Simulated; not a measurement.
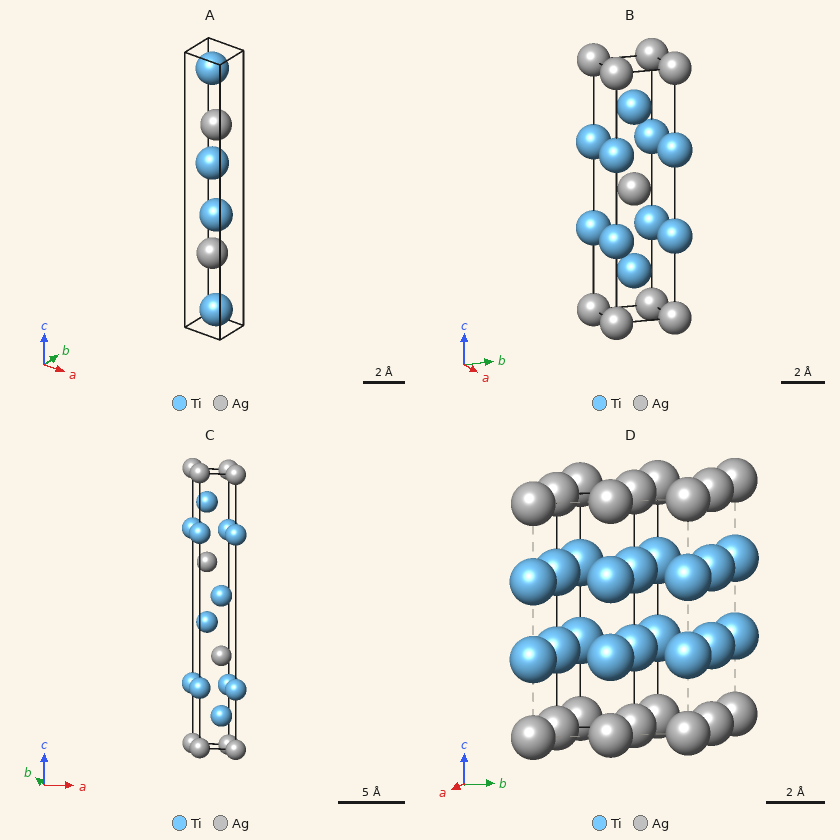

Four structures of Ti2Ag, each relaxed to rest (conventional cells in solid outline, small ones repeated, each panel with its own scale). Method: DFT PBE, scalar-relativistic, plane waves, PAW, without spin polarisation.

Question: What are the structures shown?

Answer: A: 6 atoms a cell on a primitive hexagonal lattice, P6_3/mmc; B: 6 atoms a cell on a body-centred tetragonal lattice, I4/mmm; C: 9 atoms a cell on a rhombohedral (trigonal R) lattice, R-3m; D: 3 atoms a cell on a primitive hexagonal lattice, P6/mmm.

Question: Rank them by energy, lowest first.

Answer: B, then C (+115 meV/atom), A (+124 meV/atom) and D (+524 meV/atom), energies at zero smearing.

Question: Collect the results in a table.

Answer:
| panel | structure | E − E(lowest) (meV/atom) | volume (Å³/atom) | gap (eV) |
| --- | --- | --- | --- | --- |
| B | I4/mmm | 0 | 17.4 | metal |
| C | R-3m | 115 | 17.5 | metal |
| A | P6_3/mmc | 124 | 17.5 | metal |
| D | P6/mmm | 524 | 18.4 | metal |

Some of these may be structure types tried for this composition rather than known phases, and the most stable form need not be among them. Gaps are taken on the k-mesh, the band path or extra points of each run.

Wall-clock times: PBE single point (6 atoms), 74 s; PBE cell relaxation (3 runs, 3 atoms), 53 s to 4.8 min each. They ran on one thread of various AMD EPYC, Arm Neoverse and Intel Xeon processors. This isn't a like-for-like benchmark. The hosts were shared, and the program was a development build.
